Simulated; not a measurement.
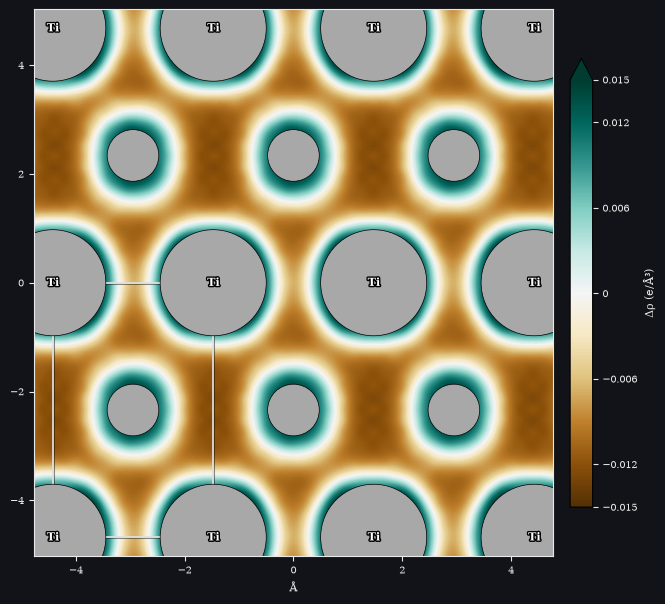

Ti. Difference of the valence pseudo-densities of two functionals at the same geometry, on the (100) plane of the calculation cell: BLYP less r2SCAN.

Both computed with an electronic-structure code (plane waves, PAW), on the same k-point mesh. Grey discs cover the atomic cores.

**Where does the change of functional move the electrons?**

Against r2SCAN, BLYP gives more density around Ti (+0.004 e/Å³ on average at 1.1 Å from the nucleus) and a change of −0.007 e/Å³ at the midpoint of Ti–Ti.

Of two timed runs behind this (inputs of 2 atoms), the shorter took 0.91 s of wall time and the longer 2.1 s, on 2 threads of Arm Neoverse V2. The hosts were shared with other jobs. The program was a development build.
